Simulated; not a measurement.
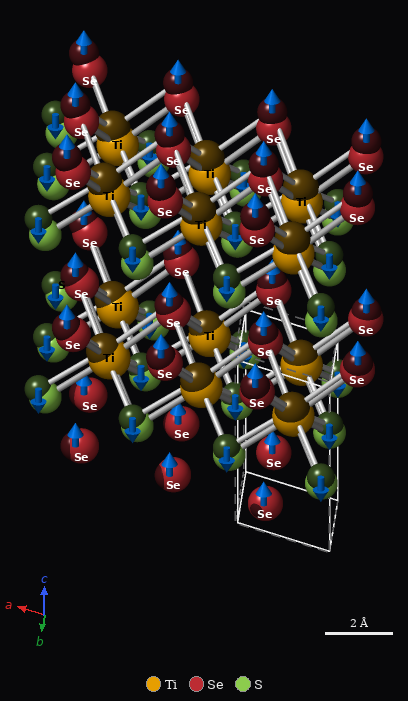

A crystal of TiSeS (set up in P3m1), drawn pale, and a changed version of it, drawn solid. The blue arrows show how the atoms are displaced (without the part that the change of the cell carries along), magnified 10 times. Style: ball-and-stick. Shown: the cell of the calculation, repeated 3 × 2 × 2 with one cell outlined, from a free direction.

The calculation used DFT PBE+D3(BJ), scalar-relativistic, plane waves, PAW. Settings: plane-wave cutoff 420 eV; k-point mesh 12 × 12 × 8; occupations gaussian; smearing width 0.1 eV; no spin polarisation.

### Describe the change and its computed effect.

The volume is changed by −9.0 %. The cell's shape and the atoms are relaxed at that volume. It costs 24.5 meV per atom. The pressure goes from 0.0 to 5.1 GPa. It is metallic before and after. The drawn cell changes as follows: a = b 3.417 → 3.339 Å (−2.3 %), c 5.746 → 5.477 Å (−4.7 %); the volume changes by −9.0 %. The S atom moves most relative to the cell: 0.085 Å along −c. Largest moves by element: S 0.085 Å, Se 0.079 Å, Ti 0.006 Å. Some distances before and after: Se–Ti 2.555 → 2.518 Å, S–Ti 2.397 → 2.375 Å. The space group stays P3m1 (No. 156).

Wall-clock times with 3 atoms in the input: PBE+D3(BJ) single point, 82 s; PBE+D3(BJ) fixed-volume relaxation, 1.7 min. They ran on one thread of Arm Neoverse V1. The times give a sense of scale, and aren't a controlled comparison. The hosts were shared with other jobs. The program was a development build.
